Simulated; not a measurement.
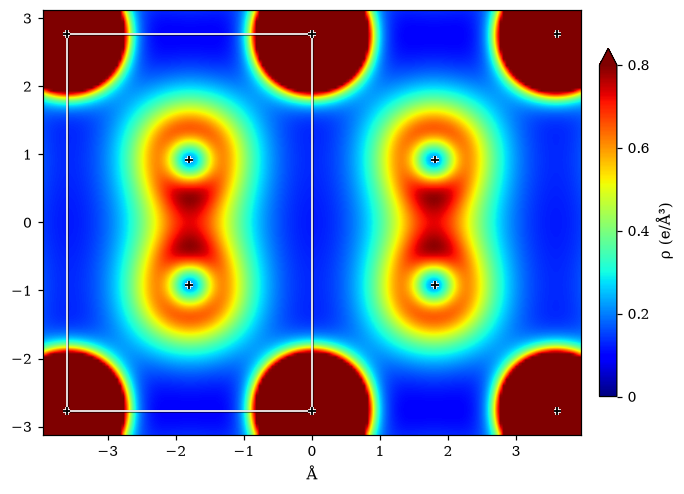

The valence charge density (pseudo) on a plane through atoms (crosses mark nuclei in the plane).

These are results of DFT r2SCAN, scalar-relativistic, plane waves, PAW, not measurements.

Candidates:
A. Sb, a = 3.22 Å, b = 3.22 Å, c = 5.26 Å, α = 90.00°, β = 90.00°, γ = 120.00°. Space group P6₃/mmc; computed pressure about 12 GPa in this cell.
B. ScB2, a = 3.20 Å, b = 3.20 Å, c = 3.61 Å, α = 90.00°, β = 90.00°, γ = 120.00°. Space group P6/mmm; changed on purpose from its base cell (volume × 1.06, shape and atoms relaxed); computed pressure about −10 GPa in this cell; computed without spin polarisation.

Which system is this?

Candidate B: ScB2 on the (110) plane of the conventional cell, which holds Sc and B. B–B (1.85 Å): the density is about 0.73 e/Å³ at the midpoint. Sc–B (2.58 Å): ρ is about 0.23 e/Å³ halfway.

Of two timed runs behind this (inputs of 2 to 3 atoms), the shorter needed 39 s of wall time and the longer 67 s, on one thread of Arm Neoverse V1 or Arm Neoverse V2. For example: r2SCAN fixed-volume relaxation, 67 s. The hosts were shared with other jobs. The program was a development build.
